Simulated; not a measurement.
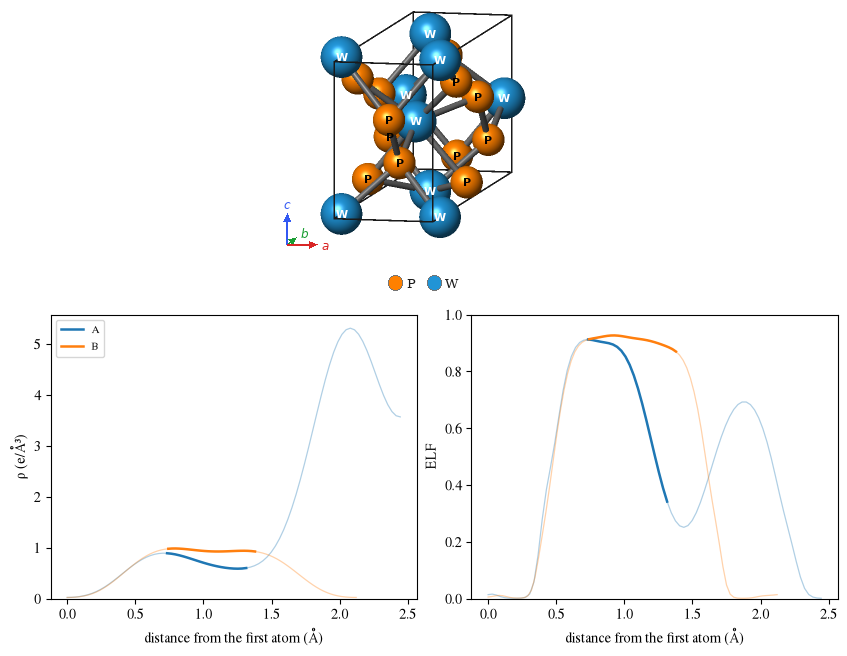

The picture shows: P$_{2}$W. Valence charge density (pseudo) and electron localisation function along straight lines between neighbouring atoms. Thin, pale parts lie inside the atomic spheres. The structure is drawn too.

Space group Cmc2₁; changed on purpose from its base cell (volume × 0.94, shape and atoms relaxed); computed pressure about 14 GPa in this cell.

Level of theory: DFT r2SCAN, scalar-relativistic, plane waves, PAW.

The density is the valence pseudo-density of a PAW calculation; it isn't the true density close to the nuclei.

Question: Which curve belongs to which contact (P–P and P–W)? The first atom named is at distance zero.

Answer: Curve A: P–W (2.45 Å): the density is about 0.59 e/Å³ at the midpoint; the ELF peaks at about 0.90 in the valence shell of P, 0.7 Å from its nucleus, and is about 0.50 at the midpoint. Curve B: P–P (2.12 Å): the density is about 0.93 e/Å³ at the midpoint; the ELF peaks at about 0.95 between the atoms.

Cost: the r2SCAN fixed-volume relaxation behind this (6 atoms in its input) took 3.1 min on 2 threads of virtual AMD Turin (Zen 5), with a peak memory of 1 GiB. The host was shared with other jobs. The program was a development build.
